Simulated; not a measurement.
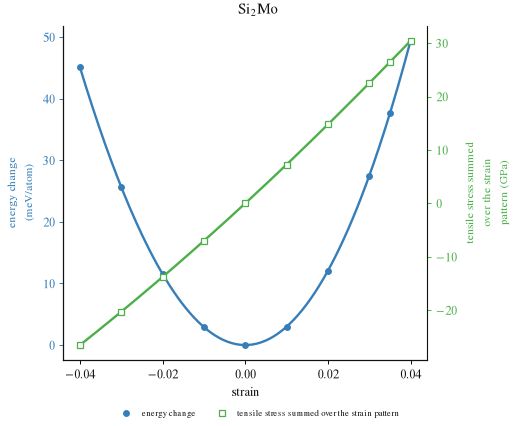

The figure shows the energy change and tensile stress summed over the strain pattern against strain for Si₂Mo, space group P6_222 (No. 180).

Cell as given: a = 4.574 Å, b = 4.574 Å, c = 6.567 Å, α = 90.00°, β = 90.00°, γ = 120.00°; 9 atoms.

Calculation: homogeneous strain of a crystal along one Voigt pattern with engineering shear, fractional coordinates fixed, by plane-wave density functional theory with PAW datasets, free energies less that of the undisturbed cell; scalar-relativistic. Level: PBEsol, no spin polarisation.

wave cutoff 420 eV; k mesh 12×12×6; occupations Gaussian; smearing width 0.15 eV; k shift (0, 0, 0) (mesh steps); start relaxed; strain pattern (1, -1, 0, 0, 0, 0) (xx yy zz yz xz xy with engineering shear).

Give the values behind the plot as a table.

```json
{"strain": "-0.040", "energy change (meV/atom)": "45.07", "tensile stress summed over the strain pattern (GPa)": "-26.5"}
{"strain": "-0.030", "energy change (meV/atom)": "25.63", "tensile stress summed over the strain pattern (GPa)": "-20.3"}
{"strain": "-0.020", "energy change (meV/atom)": "11.52", "tensile stress summed over the strain pattern (GPa)": "-13.8"}
{"strain": "-0.010", "energy change (meV/atom)": "2.91", "tensile stress summed over the strain pattern (GPa)": "-7.0"}
{"strain": "0.000", "energy change (meV/atom)": "0.00", "tensile stress summed over the strain pattern (GPa)": "0.0"}
{"strain": "0.010", "energy change (meV/atom)": "2.98", "tensile stress summed over the strain pattern (GPa)": "7.3"}
{"strain": "0.020", "energy change (meV/atom)": "12.06", "tensile stress summed over the strain pattern (GPa)": "14.8"}
{"strain": "0.030", "energy change (meV/atom)": "27.47", "tensile stress summed over the strain pattern (GPa)": "22.5"}
{"strain": "0.035", "energy change (meV/atom)": "37.60", "tensile stress summed over the strain pattern (GPa)": "26.4"}
{"strain": "0.040", "energy change (meV/atom)": "49.40", "tensile stress summed over the strain pattern (GPa)": "30.4"}
```

Run times: 10 of the runs behind this (PBEsol single point; inputs of 9 atoms) took 34 to 89 s of wall time each (median 63 s), on 2 threads of Intel Xeon at 2.5 GHz (Skylake/Cascade Lake). Launch command: `dft run input.yaml --threads 2 --pin off --max-ram 5120MiB --backend cpu --events-out ev --progress --plain --runs-dir out`. The hosts were shared with other jobs. The program was a development build.
